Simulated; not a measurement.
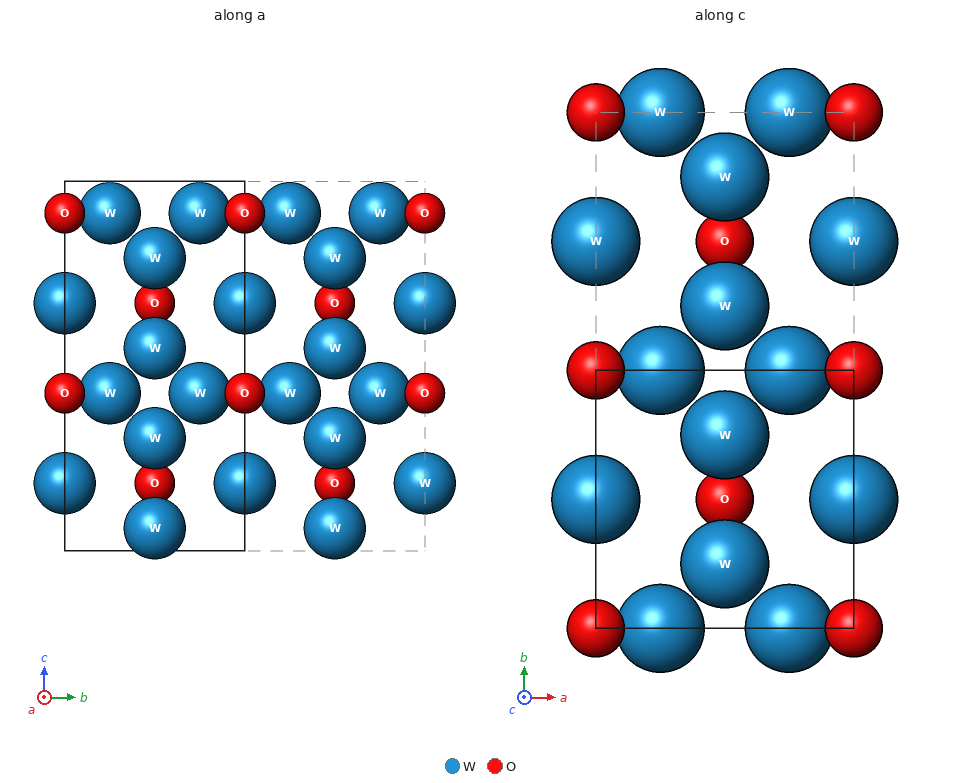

A spheres-only rendering, viewed along the a axis and along the c axis. The structure is repeated 1×2×1 times; solid lines mark one conventional unit cell.

W₃O, space group Pmm2 (No. 25), a = 4.83 Å, b = 4.83 Å, c = 9.91 Å, α = 90.00°, β = 90.00°, γ = 90.00°.

Results below were computed with an electronic-structure code, DFT PBEsol, scalar-relativistic, plane waves, PAW; the settings were plane-wave cutoff 420 eV, k-points about 0.16 Å⁻¹ apart, Gaussian smearing of 0.15 eV, no spin polarisation.

Predict the gap.

Answer. No gap: in this calculation bands cross the Fermi level.

Under what pressure is the structure?

Answer. The computed pressure is -5.3 GPa (stretched: it would shrink). The stress isn't hydrostatic: its largest component is 6.4 GPa in size.

The cell started as a structure listed in the Materials Project. The crystal was then opened or pressed together across a cut. It was the input of a calculation with the program.

At this level of theory the run's own cell isn't at rest (stretched, at -5 GPa and forces up to 1.8 eV/Å), so its distances can differ from those at equilibrium, the more so the softer the solid.

The PBEsol single point behind this (16 atoms in its input) took 62 s of wall time on 2 threads of AMD EPYC 7R43 (Zen 3), with a peak memory of 1.6 GiB. The command was `dft run input.yaml --threads 2 --pin off --max-ram 5120MiB --backend cpu --events-out ev --progress --plain --runs-dir out`. The host was shared with other jobs. The program was a development build.
